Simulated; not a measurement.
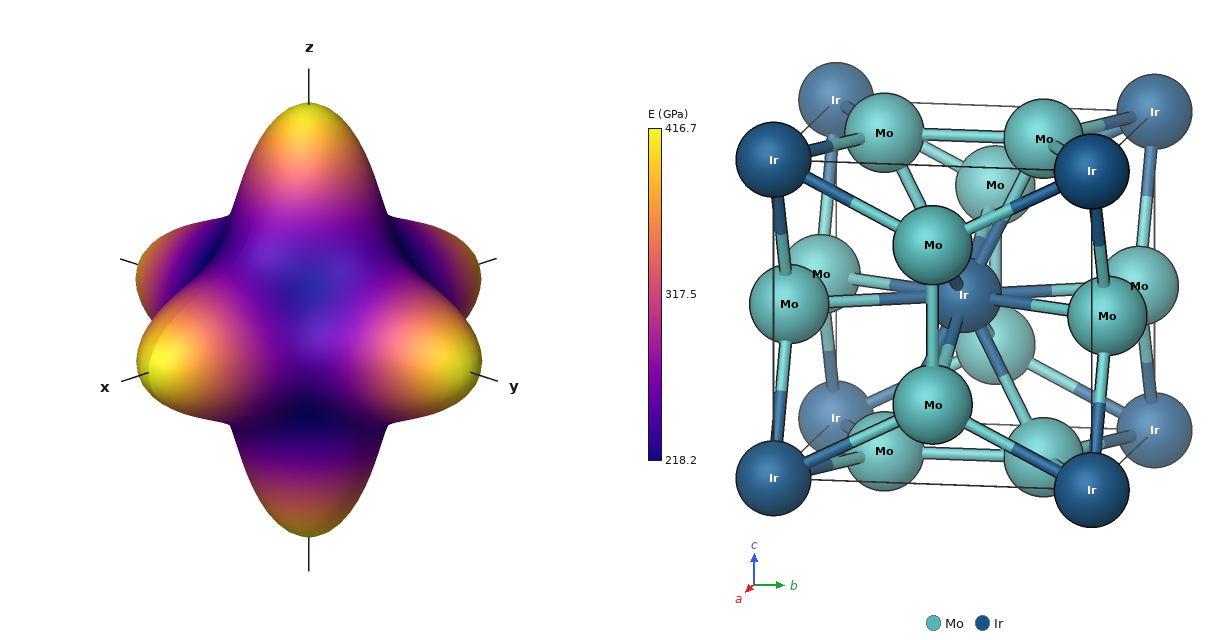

Young's modulus as a surface whose radius and colour give its value in each direction for Mo₃Ir, space group Pm-3n (No. 223). The cell is drawn beside the plot.

Over all directions E runs from 218 to 417 GPa, a ratio of 1.91. E is 417 GPa along x, y and z alike, and 218 GPa along the body diagonal x + y + z. The Hill averages are K = 277 GPa and G = 108 GPa, Poisson's ratio 0.33; K/G = 2.57, above Pugh's empirical 1.75, a sign of ductile behaviour in a metal.

Method: elastic stress-strain coefficients at zero temperature from small strains of the given cell, Voigt order xx yy zz yz xz xy, Cartesian axes of the cell vectors; plane waves with PAW datasets, Γ-centred k mesh. Level: PBE, no spin polarisation.

- wave cutoff: 420 eV
- k mesh: 8×8×8
- occupations: Fermi–Dirac
- smearing width: 0.15 eV
- ions: relaxed
- strain amplitude: 0.005

The given structure:
```yaml
crystal:
  lattice:
    - [4.99314, 0.00000, 0.00000]
    - [0.00000, 4.99314, 0.00000]
    - [0.00000, 0.00000, 4.99314]
  atoms:
    - { symbol: Mo, position: [0.50000, 0.25000, 0.00000] }
    - { symbol: Mo, position: [0.50000, 0.75000, 0.00000] }
    - { symbol: Mo, position: [0.25000, 0.00000, 0.50000] }
    - { symbol: Mo, position: [0.75000, 0.00000, 0.50000] }
    - { symbol: Mo, position: [0.00000, 0.50000, 0.25000] }
    - { symbol: Mo, position: [0.00000, 0.50000, 0.75000] }
    - { symbol: Ir, position: [0.50000, 0.50000, 0.50000] }
    - { symbol: Ir, position: [0.00000, 0.00000, 0.00000] }
```

Limits of the calculation: bands taken in; metal sensitive to the k mesh.

Timing: the PBE elastic-constant run behind this (8 atoms in its input) took 9.8 min on one thread of Intel Xeon Platinum 8488C (Sapphire Rapids), with a peak memory of 1 GiB. Launch command: `dft run input.yaml --threads 1 --pin off --max-ram 2560MiB --backend cpu --events-out ev --progress --plain --runs-dir out`. The host was shared with other jobs. The program was a development build.
